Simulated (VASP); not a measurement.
WTe2: band-structure run

- system: WTe2 (Pmn2₁, 12 atoms in the cell)
- method: Kohn-Sham DFT of a periodic cell, TPSS, VASP PAW PBE potentials, recommended (VASP 6.6.1)

The structure derives from an entry of the Crystallography Open Database. The run did not end well.

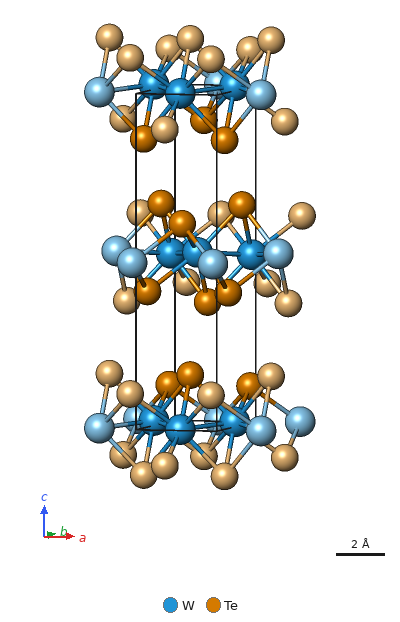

Figure 1. The structure as given in the input (ball-and-stick view of the cell of the calculation, seen at an oblique angle; neighbours outside the cell are drawn fainter).

**INCAR**
```
PREC     = Accurate       # precision mode
ENCUT    = 520            # plane-wave cutoff, eV
EDIFF    = 1E-7           # SCF threshold, eV
ISMEAR   = -1             # smearing method
SIGMA    = 0.05           # smearing width, eV
LREAL    = F              # projectors in reciprocal space
LASPH    = T              # aspherical terms in the spheres
NELM     = 100            # most SCF steps
ALGO     = Normal         # electronic algorithm
ISIF     = 2              # what is computed and relaxed
LWAVE    = F              # write WAVECAR
LCHARG   = F              # write CHGCAR
LMAXMIX  = 4              # l up to which the mixer works
METAGGA  = TPSS           # meta-GGA
LMIXTAU  = T
```

**KPOINTS**
```
regular mesh
0
Gamma
  8 5 2
```

**KPOINTS_OPT**
```
path GXSYGZURTZ,YT,UX,SR
15
line-mode
reciprocal
 0.0000000000  0.0000000000  0.0000000000  G
 0.5000000000  0.0000000000  0.0000000000  X

 0.5000000000  0.0000000000  0.0000000000  X
 0.5000000000  0.5000000000  0.0000000000  S

 0.5000000000  0.5000000000  0.0000000000  S
 0.0000000000  0.5000000000  0.0000000000  Y

 0.0000000000  0.5000000000  0.0000000000  Y
 0.0000000000  0.0000000000  0.0000000000  G

 0.0000000000  0.0000000000  0.0000000000  G
 0.0000000000  0.0000000000  0.5000000000  Z

 0.0000000000  0.0000000000  0.5000000000  Z
 0.5000000000  0.0000000000  0.5000000000  U

 0.5000000000  0.0000000000  0.5000000000  U
 0.5000000000  0.5000000000  0.5000000000  R

 0.5000000000  0.5000000000  0.5000000000  R
 0.0000000000  0.5000000000  0.5000000000  T

 0.0000000000  0.5000000000  0.5000000000  T
 0.0000000000  0.0000000000  0.5000000000  Z

 0.0000000000  0.5000000000  0.0000000000  Y
 0.0000000000  0.5000000000  0.5000000000  T

 0.5000000000  0.0000000000  0.5000000000  U
 0.5000000000  0.0000000000  0.0000000000  X

 0.5000000000  0.5000000000  0.0000000000  S
 0.5000000000  0.5000000000  0.5000000000  R
```

**POSCAR**
```
Te2W
1.0
    3.4960000000      0.0000000000      0.0000000000
    0.0000000000      6.2820000000      0.0000000000
    0.0000000000      0.0000000000     14.0700000000
W Te
4 8
Direct
    0.0000000000      0.9005000000      0.5000000000
    0.5000000000      0.0995000000      0.0000000000
    0.5000000000      0.5414000000      0.5149000000
    0.0000000000      0.4586000000      0.0149000000
    0.5000000000      0.8002000000      0.3600000000
    0.0000000000      0.1998000000      0.8600000000
    0.0000000000      0.8517000000      0.1107000000
    0.5000000000      0.1483000000      0.6107000000
    0.5000000000      0.3559000000      0.1551000000
    0.0000000000      0.6441000000      0.6551000000
    0.0000000000      0.2941000000      0.4035000000
    0.5000000000      0.7059000000      0.9035000000
```

Machine: 1 thread of Intel Xeon (Sapphire Rapids), 64 GiB of memory available, shared host.

Launched with:
```bash
cat potpaw_PBE.64/W_sv/POTCAR potpaw_PBE.64/Te/POTCAR > POTCAR
mpirun -np 1 vasp_std > vasp.out
```

**OSZICAR**
```
N       E                     dE             d eps       ncg     rms          rms(c)
DAV:   1     0.111953800236E+04    0.11195E+04   -0.54549E+04  4216   0.168E+03
DAV:   2     0.341661445675E+02   -0.10854E+04   -0.10579E+04  4454   0.489E+02
DAV:   3    -0.678306692979E+02   -0.10200E+03   -0.99110E+02  4816   0.148E+02
DAV:   4    -0.729986469784E+02   -0.51680E+01   -0.51031E+01  4712   0.327E+01
DAV:   5    -0.732120556656E+02   -0.21341E+00   -0.21275E+00  5480   0.710E+00    0.722E+01
DAV:   6    -0.173694850729E+03   -0.10048E+03   -0.14983E+02  4226   0.839E+01    0.227E+01
DAV:   7    -0.149962040443E+03    0.23733E+02   -0.56285E+01  4198   0.310E+01    0.110E+01
DAV:   8    -0.145563686730E+03    0.43984E+01   -0.87317E+00  4192   0.178E+01    0.631E+00
DAV:   9    -0.139086582226E+03    0.64771E+01   -0.12675E+01  3846   0.225E+01    0.617E+00
```

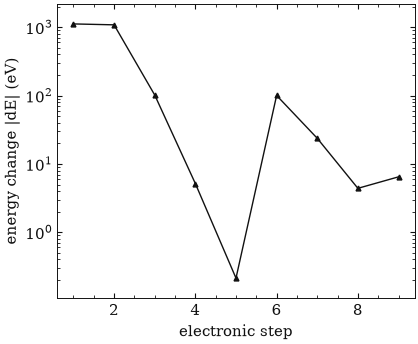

Figure 2. Convergence of the self-consistent field: energy change |dE| against the electronic step. It takes 9 electronic steps. The density is held fixed in the first few steps, and dE rises again when its update begins.

**Parts of OUTCAR**
```
PREC = Accurate
   ENCUT = 520
   EDIFF = 1E-7
   ISMEAR = -1
   LREAL = F
   LASPH = T
   NELM = 100
   ISIF = 2
   METAGGA = TPSS

 ion  position               nearest neighbor table
   1  0.000  0.901  0.500-   5 2.71   5 2.71  10 2.71   8 2.81   8 2.81  11 2.82   3 2.86   3 2.86

   2  0.500  0.099  0.000-   6 2.71   6 2.71   9 2.71   7 2.81   7 2.81  12 2.82   4 2.86   4 2.86

   3  0.500  0.541  0.515-  10 2.71  10 2.71   5 2.72   8 2.81  11 2.82  11 2.82   1 2.86   1 2.86

   4  0.000  0.459  0.015-   9 2.71   9 2.71   6 2.72   7 2.81  12 2.82  12 2.82   2 2.86   2 2.86

   5  0.500  0.800  0.360-   1 2.71   1 2.71   3 2.72  11 3.61  11 3.61  11 3.68  11 3.68
   6  0.000  0.200  0.860-   2 2.71   2 2.71   4 2.72  12 3.61  12 3.61  12 3.68  12 3.68
   7  0.000  0.852  0.111-   2 2.81   2 2.81   4 2.81  12 3.52  12 3.52   9 3.63   9 3.63   9 3.67
                             9 3.67
   8  0.500  0.148  0.611-   1 2.81   1 2.81   3 2.81  11 3.52  11 3.52  10 3.63  10 3.63  10 3.67
                            10 3.67
   9  0.500  0.356  0.155-   2 2.71   4 2.71   4 2.71   7 3.63   7 3.63   7 3.67   7 3.67
  10  0.000  0.644  0.655-   1 2.71   3 2.71   3 2.71   8 3.63   8 3.63   8 3.67   8 3.67
  11  0.000  0.294  0.404-   3 2.82   3 2.82   1 2.82   8 3.52   8 3.52   5 3.61   5 3.61   5 3.68
                             5 3.68
  12  0.500  0.706  0.904-   4 2.82   4 2.82   2 2.82   7 3.52   7 3.52   6 3.61   6 3.61   6 3.68
                             6 3.68

  LATTYP: Found a simple orthorhombic cell.
 ALAT       =     3.4960000000
 B/A-ratio  =     1.7969107551
 C/A-ratio  =     4.0245995423

  Lattice vectors:

 A1 = (   3.4960000000,   0.0000000000,   0.0000000000)
 A2 = (   0.0000000000,   6.2820000000,   0.0000000000)
 A3 = (   0.0000000000,   0.0000000000,  14.0700000000)

Analysis of symmetry for initial positions (statically):
=====================================================================
 Subroutine PRICEL returns:
 Original cell was already a primitive cell.

 Routine SETGRP: Setting up the symmetry group for a
 simple orthorhombic supercell.

 Subroutine GETGRP returns: Found  4 space group operations
 (whereof  2 operations were pure point group operations)
 out of a pool of  8 trial point group operations.

The static configuration has the point symmetry C_1h.
 The point group associated with its full space group is C_2v.

Analysis of symmetry for dynamics (positions and initial velocities):
=====================================================================
 Subroutine PRICEL returns:
 Original cell was already a primitive cell.

 Routine SETGRP: Setting up the symmetry group for a
 simple orthorhombic supercell.

 Subroutine GETGRP returns: Found  4 space group operations
 (whereof  2 operations were pure point group operations)
 out of a pool of  8 trial point group operations.

The dynamic configuration has the point symmetry C_1h.
 The point group associated with its full space group is C_2v.

 Subroutine INISYM returns: Found  4 space group operations
 (whereof  2 operations are pure point group operations),
 and found     1 'primitive' translations

----------------------------------------------------------------------------------------

                                     Primitive cell

  volume of cell :     309.0035

  direct lattice vectors                    reciprocal lattice vectors
     3.496000000  0.000000000  0.000000000     0.286041190  0.000000000  0.000000000
     0.000000000  6.282000000  0.000000000     0.000000000  0.159184973  0.000000000
     0.000000000  0.000000000 14.070000000     0.000000000  0.000000000  0.071073205

  length of vectors
     3.496000000  6.282000000 14.070000000     0.286041190  0.159184973  0.071073205

  position of ions in fractional coordinates (direct lattice)
     0.000000000  0.900500000  0.500000000
     0.500000000  0.099500000  0.000000000
     0.500000000  0.541400000  0.514900000
     0.000000000  0.458600000  0.014900000
     0.500000000  0.800200000  0.360000000
     0.000000000  0.199800000  0.860000000
     0.000000000  0.851700000  0.110700000
     0.500000000  0.148300000  0.610700000
     0.500000000  0.355900000  0.155100000
     0.000000000  0.644100000  0.655100000
     0.000000000  0.294100000  0.403500000
     0.500000000  0.705900000  0.903500000

  ion indices of the primitive-cell ions
   primitive index   ion index
                 1           1
                 2           2
                 3           3
                 4           4
                 5           5
                 6           6
                 7           7
                 8           8
                 9           9
                10          10
                11          11
                12          12

----------------------------------------------------------------------------------------

 KPOINTS: regular mesh

Automatic generation of k-mesh.
 Grid dimensions read from file:
 generate k-points for:    8    5    2

 Generating k-lattice:

  Cartesian coordinates                     Fractional coordinates (reciprocal lattice)
     0.035755149  0.000000000  0.000000000     0.125000000  0.000000000  0.000000000
     0.000000000  0.031836995  0.000000000     0.000000000  0.200000000  0.000000000
     0.000000000  0.000000000  0.035536603     0.000000000  0.000000000  0.500000000

  Length of vectors
     0.035755149  0.031836995  0.035536603

  Shift w.r.t. Gamma in fractional coordinates (k-lattice)
     0.000000000  0.000000000  0.000000000

 Subroutine IBZKPT returns following result:
 ===========================================

 Found     30 irreducible k-points:

 Following reciprocal coordinates:
            Coordinates               Weight
  0.000000  0.000000  0.000000      1.000000
  0.125000  0.000000  0.000000      2.000000
  0.250000  0.000000  0.000000      2.000000
  0.375000  0.000000  0.000000      2.000000
  0.500000  0.000000  0.000000      1.000000
  0.000000  0.200000  0.000000      2.000000
  0.125000  0.200000  0.000000      4.000000
  0.250000  0.200000  0.000000      4.000000
  0.375000  0.200000  0.000000      4.000000
  0.500000  0.200000  0.000000      2.000000
  0.000000  0.400000  0.000000      2.000000
  0.125000  0.400000  0.000000      4.000000
  0.250000  0.400000  0.000000      4.000000
  0.375000  0.400000  0.000000      4.000000
  0.500000  0.400000  0.000000      2.000000
  0.000000  0.000000  0.500000      1.000000
  0.125000  0.000000  0.500000      2.000000
  0.250000  0.000000  0.500000      2.000000
  0.375000  0.000000  0.500000      2.000000
  0.500000  0.000000  0.500000      1.000000
  0.000000  0.200000  0.500000      2.000000
  0.125000  0.200000  0.500000      4.000000
  0.250000  0.200000  0.500000      4.000000
  0.375000  0.200000  0.500000      4.000000
 [... further k-points ...]
   k-points           NKPTS =     30   k-points in BZ     NKDIM =     30   number of bands    NBANDS=     62
   number of dos      NEDOS =    301   number of ions     NIONS =     12
   total plane-waves  NPLWV = 145152
   dimension x,y,z NGX =    28 NGY =   48 NGZ =  108
   dimension x,y,z NGXF=    56 NGYF=   96 NGZF=  216
   ions per type =               4   8
   NGX,Y,Z   is equivalent  to a cutoff of  13.31, 12.70, 12.76 a.u.
   NGXF,Y,Z  is equivalent  to a cutoff of  26.63, 25.41, 25.52 a.u.
 SYSTEM =  unknown system
   PREC   = accura    normal or accurate (medium, high low for compatibility)
   ISTART =      0    job   : 0-new  1-cont  2-samecut
   ICHARG =      2    charge: 1-file 2-atom 10-const
   ISPIN  =      1    spin polarized calculation?
   LNONCOLLINEAR =      F non collinear calculations
   LSORBIT =      F    spin-orbit coupling
   LASPH  =      T    aspherical Exc in radial PAW
   ENCUT  =  520.0 eV  38.22 Ry    6.18 a.u.   6.50 11.68 26.16*2*pi/ulx,y,z
   NELM   =    100;   NELMIN=  2; NELMDL= -5     # of ELM steps
   EDIFF  = 0.1E-06   stopping-criterion for ELM
   LREAL  =      F    real-space projection
   EDIFFG = 0.1E-05   stopping-criterion for IOM
   NSW    =      0    number of steps for IOM
   IBRION =     -1    ionic relax: 0-MD 1-quasi-New 2-CG
   NFREE  =      0    steps in history (QN), initial steepest desc. (CG)
   ISIF   =      2    stress and relaxation
   ISYM   =      2    0-nonsym 1-usesym 2-fastsym
   POTIM  = 0.5000    time-step for ionic-motion
   TEBEG  =    0.0;   TEEND  =   0.0 temperature during run
   PSTRESS=    0.0 pullay stress
   NELECT =     104.0000    total number of electrons
   NUPDOWN=      -1.0000    fix difference up-down
   EMIN   =  10.00;   EMAX   =-10.00  energy-range for DOS
   EFERMI =   0.00;   METHOD = LEGACY
   ISMEAR =    -1;   SIGMA  =   0.05  broadening in eV -4-tet -1-fermi 0-gaus
   EFERMI_NEDOS =   21; number of points for ismear=-14 and -15
   IALGO  =     38    algorithm
   IMIX   =      4    mixing-type and parameters
     AMIX     =   0.40;   BMIX     =  1.00
     AMIX_MAG =   1.60;   BMIX_MAG =  1.00
  volume/ion in A,a.u.               =      25.75       173.77
  Fermi-wavevector in a.u.,A,eV,Ry     =   1.138758  2.151941 17.643626  1.296770
  Thomas-Fermi vector in A             =   2.275462
   LORBIT       =      0    0 simple, 1 ext, 2 COOP (PROOUT), +10 PAW based schemes
   METAGGA = TPSS    functional components
   LHFCALC =     F    Hartree Fock is set to
   AEXX    =    0.0000 exact exchange contribution
   IVDW    =     0    specifies the selected vdW correction
   LEPSILON=     F    determine dielectric tensor
   LRPA    =     F    only Hartree local field effects (RPA)
 non-spin polarized calculation
  energy-cutoff  :      520.00
  volume of cell :      309.00
 maximum number of plane-waves:      8379
 NGX is ok and might be reduce to    28
   NGX = 13   NGY = 23   NGZ = 53

 number of electron     104.0000002 magnetization

 Free energy of the ion-electron system (eV)
  ---------------------------------------------------
  ext. energy  EPLUGINS =         0.00000000
  ---------------------------------------------------
  free energy    TOTEN  =      -139.08658223 eV

  energy without entropy =     -139.06275326  energy(sigma->0) =     -139.07466774
```

**What the run reported**

- outcome: stopped at the time limit
- space group (tolerance 0.01 Å): Pmn2₁ (31)
- wall time: 16 min

**What went wrong**

The run was cut off by its time limit, so the output is incomplete.
